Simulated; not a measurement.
Single-point calculation, with input and output: AlCu (part 1 of 2)

The run: single-point calculation of AlCu (slab, 20 atoms in the cell). Method and program: DFT PBE, scalar-relativistic, plane waves, PAW, no spin polarisation.

The structure derives from an entry of the Crystallography Open Database. It belongs to a series of runs on one base structure; here: (0 0 1) slab cut from the bulk. Figures and captions count atoms from 1; the log counts them from 0 in places.

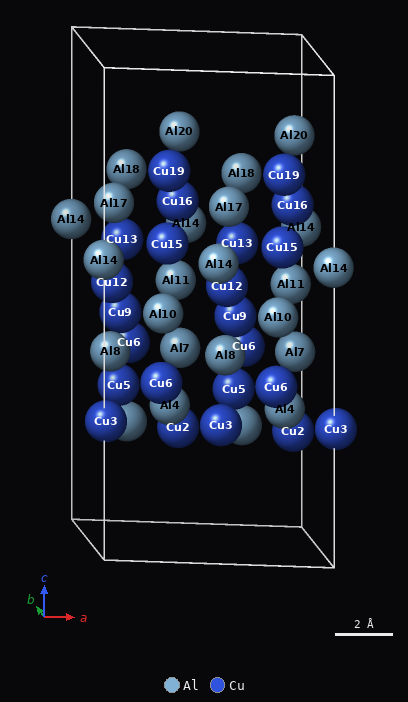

The structure (spheres-only view of the 2 × 1 repeat of the cell, with the vacuum cut short, seen slightly off an axis; atoms are numbered from 1 in the order of the input). An atom can appear more than once, as a periodic image.

Input file
```yaml
crystal:
  lattice:
    - [4.1032876144, 0.0, 0.0]
    - [-2.0516438072, 6.0480067748, 0.0]
    - [0.0, 0.0, 25.8601741474]
  atoms:
    - { symbol: Al, position: [0.4559736193, 0.9119472386, 0.2900212488] }
    - { symbol: Cu, position: [0.8317369115, 0.6634738229, 0.2981780624] }
    - { symbol: Cu, position: [0.0365477403, 0.0730954807, 0.3356718812] }
    - { symbol: Al, position: [0.66315291, 0.3263058201, 0.3475176831] }
    - { symbol: Cu, position: [0.2897580797, 0.5795161595, 0.359363485] }
    - { symbol: Cu, position: [0.4945689086, 0.9891378172, 0.3968573038] }
    - { symbol: Al, position: [0.8703322008, 0.7406644016, 0.4050141174] }
    - { symbol: Al, position: [0.1218952984, 0.2437905969, 0.4245532202] }
    - { symbol: Cu, position: [0.3263058201, 0.6526116402, 0.4573918344] }
    - { symbol: Al, position: [0.5307163417, 0.0614326835, 0.4902304486] }
    - { symbol: Al, position: [0.7822794394, 0.5645588787, 0.5097695514] }
    - { symbol: Cu, position: [0.1580427315, 0.3160854631, 0.517926365] }
    - { symbol: Cu, position: [0.3628535604, 0.7257071208, 0.5554201838] }
    - { symbol: Al, position: [0.9894587301, 0.9789174602, 0.5672659857] }
    - { symbol: Cu, position: [0.6160638998, 0.2321277996, 0.5791117876] }
    - { symbol: Cu, position: [0.8208747287, 0.6417494574, 0.6166056064] }
    - { symbol: Al, position: [0.1966380209, 0.3932760418, 0.62476242] }
    - { symbol: Al, position: [0.4482011185, 0.896402237, 0.6443015228] }
    - { symbol: Cu, position: [0.6526116402, 0.3052232803, 0.677140137] }
    - { symbol: Al, position: [0.8570221618, 0.7140443236, 0.7099787512] }
basis:
  ecutwfc: 420
kpoints:
  mp_grid: { grid: [9, 6, 1] }
hamiltonian:
  xc: pbe
scf:
  occupations: { method: gaussian, width: 0.1 }
output:
  forces: true
  stress: true
  eigenvalues: true
  write_density: true
  write_potential: true
  elf: true
  volumetric_format: npy
efield:
  axis: 3
  dipole_correction: true
  ramp_width: 0.04
```

Run as:
```bash
dft run input.yaml --threads 2 --pin off --max-ram 5120MiB --backend cpu --events-out ev --progress --plain --runs-dir out
```

What the program printed
```
Warning: crystal.symmetry: narrowed to the stabiliser of the k-point mesh — unitary ops 2 → 1; excluded 1 operation that carries a point of the 9×6×1 mesh (shift [0, 0, 0]) off the mesh (the run samples exactly the mesh kpoints.mp_grid names, as under crystal.symmetry.detect: false, and its converged state has the mesh's symmetry, not the crystal's; ε∞, the Born charges and the force constants of a linear response (`dielectric:` by the response, `phonons.method: dfpt`) are averaged over those of the crystal's operations that the state keeps within a tolerance, where `mesh_tensors`, `unaveraged_element` or `gamma_mean_max_change_ev_ang2` stands beside them; a row that `dielectric.field_direction` solves alone is averaged likewise, with nothing beside; a Γ-centred mesh of equal divisions is mapped onto itself by every operation and keeps the whole group, as does a half-shifted one under kpoints.further_shifts: images)
Engine: dft, x86_64-unknown-linux-gnu
Pseudopotentials: kind: paw
Pseudopotential: Al, paw, valence charge 3, recommended cutoff 420 eV (normal), Al.paw
Pseudopotential: Cu, paw, valence charge 19, recommended cutoff 420 eV (normal), Cu.paw
Functional definition: PBE
  parameter kappa = 0.804
  parameter beta = 0.06672455060314922
  exchange = pbe_x(kappa = kappa, mu = beta*pi^2/3)
  correlation = pbe_c(beta = beta)
Crystal: 20 atoms, lattice volume = 641.764 Å³
Basis set: ecut = 420 eV, 12557 PW (Γ), exchange–correlation on 60×90×360 points (8 copies of the dense FFT grid, shifted against one another)
Bands: 132, of which v1, the nominal top of the filled ones, is band 110 counted from 1 (109 counted from 0)
Symmetry: 1 space group operations
k-points: 28 of 54 (time reversal used)
Non-local potential: Al, projectors of the file, l = 0: 2, l = 1: 2, l = 2: 1
Non-local potential: Cu, projectors of the file, l = 0: 3, l = 1: 2, l = 2: 3, l = 3: 1
PAW form: soft (Blöchl's): semilocal exchange-correlation on the pseudo side does not see the compensation charge
PAW one-centre angular grid: Al, 110 points (default); XC on 64 Gauss nodes
PAW one-centre angular grid: Cu, 590 points (default); XC on 64 Gauss nodes
Initial density: superposition of atomic densities (neutral atoms: chi_scale 0, normalization atom), corrected by the library's trained network
Initial wavefunctions: pseudopotential atomic-orbital guess
Functional: x = pbe(κ = 0.804, μ = 0.2195149727645171), c = pbe(β = 0.06672455060314922)
SCF iter   1: F=—  HF=-71625.891054 eV  |F-HF|=—  |Δ(HF+E_count)|=         —  Δρ=3.27e-3  dr2=2.19e-1  ethr=1.77e-3  p=-0.016 e·Å  D=-4.59e-3 V/Å  ΔV_dip=0.12 eV  dr2_dipole=4.12e-2  V_vac-E_F(+/−)=4.34/4.23 eV  ⟨swp⟩=9.9  Hψ=17086  notcnv=0  defer=89
efield: sawtooth ramp at fractional position 0.9800 (placed from the atoms, in the widest stretch of the axis that holds none; the zero of the levels goes with the place), width 0.0400; the density the first Hamiltonian is built on has a dipole p = -0.016 e·Å; the dipole correction subtracts the counter field D = -4.59e-3 V/Å, which shifts the + side's vacuum level by +0.12 eV against the − side's; the planar-averaged density in the ramp window peaks in size at 1.1e-5 e/Å³
preconditioner: auto → LDOS  [metal: Δε(μ)=0.013 eV  Ē_g=6.700 eV  σ=0.100 eV  W_gap=0.08  n_scr=138 (ndim 8)  ℏωp=17.3 eV  f_vac=0.491  D(μ)=7.91/eV (n_scr^D=30)  β→1.0]
SCF iter   2: F=—  HF=-71625.925775 eV  |F-HF|=—  |Δ(HF+E_count)|=   3.47e-2  Δρ=5.91e-3  dr2=1.36e-1  ethr=9.94e-5  p=-0.043 e·Å  D=-1.21e-2 V/Å  ΔV_dip=0.31 eV  dr2_dipole=1.80e-4  V_vac-E_F(+/−)=4.45/4.14 eV  ⟨swp⟩=2.0  Hψ=6825  notcnv=0  defer=416
SCF iter   3: F=—  HF=-71625.900742 eV  |F-HF|=—  |Δ(HF+E_count)|=   2.50e-2  Δρ=1.05e-3  dr2=1.22e-2  ethr=6.20e-5  p=-0.039 e·Å  D=-1.11e-2 V/Å  ΔV_dip=0.29 eV  dr2_dipole=2.28e-5  V_vac-E_F(+/−)=4.45/4.16 eV  ⟨swp⟩=2.0  Hψ=6457  notcnv=0  defer=416
SCF iter   4: F=—  HF=-71625.899980 eV  |F-HF|=—  |Δ(HF+E_count)|=   7.62e-4  Δρ=3.68e-4  dr2=1.72e-3  ethr=5.56e-6  p=-0.041 e·Å  D=-1.15e-2 V/Å  ΔV_dip=0.30 eV  dr2_dipole=2.89e-5  V_vac-E_F(+/−)=4.46/4.16 eV  ⟨swp⟩=2.1  Hψ=5055  notcnv=0  defer=416
SCF iter   5: F=—  HF=-71625.900257 eV  |F-HF|=—  |Δ(HF+E_count)|=   2.77e-4  Δρ=4.88e-4  dr2=9.90e-4  ethr=7.83e-7  p=-0.043 e·Å  D=-1.20e-2 V/Å  ΔV_dip=0.31 eV  dr2_dipole=3.11e-6  V_vac-E_F(+/−)=4.47/4.16 eV  ⟨swp⟩=2.0  Hψ=5872  notcnv=0  defer=416
SCF iter   6: F=—  HF=-71625.900123 eV  |F-HF|=—  |Δ(HF+E_count)|=   1.33e-4  Δρ=8.37e-5  dr2=4.92e-5  ethr=4.50e-7  p=-0.043 e·Å  D=-1.22e-2 V/Å  ΔV_dip=0.31 eV  dr2_dipole=1.91e-6  V_vac-E_F(+/−)=4.48/4.16 eV  ⟨swp⟩=2.0  Hψ=5492  notcnv=0  defer=416
SCF iter   7: F=—  HF=-71625.900276 eV  |F-HF|=—  |Δ(HF+E_count)|=   1.52e-4  Δρ=4.08e-5  dr2=1.22e-5  ethr=2.23e-8  p=-0.044 e·Å  D=-1.23e-2 V/Å  ΔV_dip=0.32 eV  dr2_dipole=1.08e-6  V_vac-E_F(+/−)=4.48/4.16 eV  ⟨swp⟩=3.2  Hψ=6827  notcnv=0  defer=338
SCF iter   8: F=—  HF=-71625.900280 eV  |F-HF|=—  |Δ(HF+E_count)|=   4.43e-6  Δρ=4.35e-5  dr2=8.47e-6  ethr=5.53e-9  p=-0.044 e·Å  D=-1.24e-2 V/Å  ΔV_dip=0.32 eV  dr2_dipole=4.07e-8  V_vac-E_F(+/−)=4.48/4.16 eV  ⟨swp⟩=2.0  Hψ=6043  notcnv=0  defer=338
SCF iter   9: F=—  HF=-71625.900279 eV  |F-HF|=—  |Δ(HF+E_count)|=   1.13e-6  Δρ=7.67e-6  dr2=5.03e-7  ethr=3.85e-9  p=-0.044 e·Å  D=-1.25e-2 V/Å  ΔV_dip=0.32 eV  dr2_dipole=9.08e-10  V_vac-E_F(+/−)=4.49/4.16 eV  ⟨swp⟩=2.0  Hψ=5007  notcnv=0  defer=338
SCF iter  10: F=—  HF=-71625.900280 eV  |F-HF|=—  |Δ(HF+E_count)|=   1.07e-6  Δρ=5.19e-6  dr2=1.49e-7  ethr=4.55e-11  p=-0.044 e·Å  D=-1.25e-2 V/Å  ΔV_dip=0.32 eV  dr2_dipole=2.23e-9  V_vac-E_F(+/−)=4.49/4.16 eV  ⟨swp⟩=25.3  Hψ=33271  notcnv=0
SCF iter  11: F=-71625.900280 eV  HF=-71625.900280 eV  |F-HF|=1.56e-8  |Δ(HF+E_count)|=   1.05e-7  Δρ=3.26e-6  dr2=7.11e-8  ethr=4.55e-11  p=-0.044 e·Å  D=-1.25e-2 V/Å  ΔV_dip=0.32 eV  dr2_dipole=7.11e-9  V_vac-E_F(+/−)=4.49/4.16 eV  ⟨swp⟩=11.6  Hψ=25872  notcnv=0
SCF 1 converged in 11 iterations: F = -71625.900280 eV  dr2 = 7.11e-8
  greatest PAW one-centre occupation: 1.000 electrons in one spin orbital (limit 2), on the Cu atom at site 18 (counted from 0), in its partial waves of l = 0
```

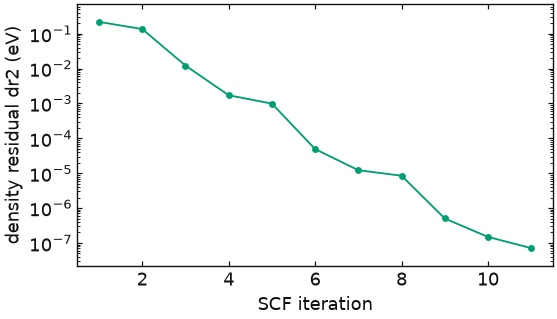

Convergence of the self-consistent field: density residual dr2 against the SCF iteration. The residual falls at every step.

```
WARN: The output density's exchange-correlation potential varies sharply where the density is thin. Do not read a vacuum level from v_tot or v_xc, or from such a field of the output density. On a cell that repeats whose density bears no net charge and no dipole along the vacuum's axis use v_es (v_loc + v_h of the components); under efield.dipole_correction with no amplitude use v_es + v_field, which holds any external_charges[].barrier, or the levels of the report's work_function block, which leave it out; under a non-zero efield.amplitude the vacuum is tilted and has no level; on a cell that repeats and bears such a dipole with no correction it is tilted too, and efield.dipole_correction with no amplitude gives each side of its ramp a level where efield: is served; in a cell that repeats whose density bears a net charge (total_charge, or a fill off its count) it is curved and has none; of a slab under crystal.periodic whose density bears no net charge use v_es, which has a level on each side, short of where the two are joined; of another it falls or rises all the way out and has none; of a slab beside external_charges read slab_vacuum_level instead, which it has where they leave it neutral. The grid or the basis barely resolves most such structure, and the values can differ between equally converged runs; as a rule a tighter scf.convergence.dr2_threshold does not remove it. Where the density itself ripples (under the LDA too) a higher basis.ecutwfc lessens it. The files hold the spikes' plane waves up to the density's cutoff. Files: v_tot_of_output_density and the like, and their columns of v_z.tsv (output.write_potential); v_xc_of_output_density and the like, and their columns of v_comp_z.tsv (output.write_potential_components). Measured: with its Gaussian average of σ = 0.25 Å subtracted twice, the exchange-correlation potential is over 0.1 eV at 22 of the grid points where the equally averaged density (valence and model cores) is under 1e-3 e/Å³, and 0.187 eV at the most among them, at an averaged density of 2.9e-8 e/Å³. The input density's (outcome.potential() and, of a run that writes arrays, v_tot and v_xc) is over 0.1 eV, so measured, at 123 points of its own thin density, 0.152 eV at the most. See output.write_potential in the manual, Limitations
SCF converged after 11 iterations
Free energy (F): -71625.900280 eV
Harris-Foulkes:  -71625.900280 eV  (|F-HF|=1.56e-8)
Internal energy: -71625.860544 eV  (E = F + TS)
E sigma→0 (E₀):  -71625.880412 eV
Entropy (-TS):   -0.039736 eV (-1.987 meV/atom)
Fermi energy:    2.799282 eV
Dipole field:    D = -0.012444 V/Å  (p = -0.044133 e·Å, saw-weighted, corrected)
Work function:   Φ+ = 4.4861 eV   Φ− = 4.1643 eV
Levels:          The Fermi level and band energies are counted from a zero that moves with the ramp; work functions are not
--- Per-component energies (eV) ---
  E_band       = -6428.060418
  E_kinetic    = 3217.254716
  E_local      = -303155.812396  (includes V_loc(G=0)·N_el)
  E_nonlocal   = 3978.652767
  E_hartree    = 147748.801365
  E_xc         = -1289.046789
  E_vxc        = -1439.963141  (∫ρ·V_xc dr)
  E_paw        = -21284.907708  (= ΣΔE_a)
  E_vpaw       = -4524.544375  (= ΣTr[D̂ρ^β])
  E_aug_tail   = 0.002794  (compensation charges beyond the density's cutoff)
  E_efield     = 0.000275  (sawtooth field / dipole correction)
  E_vefield    = -1.248051  (∫n·V_field dr)
  E_ewald      = 99159.194432
  E_smearing   = -0.039736  (= −TS)
  E_closure    = -0.000000  (closes the sum)
  Σ components = -71625.900280   (vs F -71625.900280, Δ=0.00e0)
--- Forces (eV/Å), atoms counted from 1 ---
  atom   1  Al    -0.00304949    -0.17336567     0.67666575
  atom   2  Cu     0.00168086     0.90628338     0.43059804
  atom   3  Cu     0.00293125    -0.14630543    -0.21381940
  atom   4  Al     0.00416686    -0.09969778    -0.32725698
  atom   5  Cu    -0.00326569    -0.25834577    -0.43474213
  atom   6  Cu     0.00223180    -0.18348869     0.11999343
  atom   7  Al     0.00018501     0.02649558    -0.16880464
  atom   8  Al    -0.00741285     0.03990012    -0.27835055
  atom   9  Cu     0.00211693    -0.00818131    -0.00867368
  atom  10  Al     0.00748275    -0.01464595    -0.08310798
  atom  11  Al    -0.00151107     0.00277626     0.02362031
  atom  12  Cu     0.00420469     0.12674627     0.08237562
  atom  13  Cu     0.00411717     0.01250154    -0.13412480
  atom  14  Al    -0.01294578    -0.05650075     0.11108512
  atom  15  Cu     0.00017529     0.00554682    -0.04843816
  atom  16  Cu    -0.00295217    -0.08457744    -0.29489309
  atom  17  Al    -0.00353298     0.05773049     0.32469951
  atom  18  Al     0.01251855     0.12018028     0.50488889
  atom  19  Cu    -0.00084261    -0.03271436    -0.16502123
  atom  20  Al    -0.00629622    -0.24033369    -0.11672036
  max |Σ_I F_I| component: 2.63e-5 eV/Å
--- Stress (GPa, compression-positive) ---
       -1.091059      -0.011999      -0.007917
       -0.011999      -1.084227      -0.639033
       -0.007917      -0.639033      -0.218091
  P = ⅓ Tr σ = -0.7978 GPa (-7.978 kbar)
--- Band table (eV; the first three rows and the last of 28) ---
```

Time and hardware: the PBE single point behind this (20 atoms in its input) took 3.4 min of wall time on 2 threads of Intel Xeon at 2.6 GHz (Ice Lake), with a peak memory of 2.3 GiB. The host was shared with other jobs. The program was a development build.
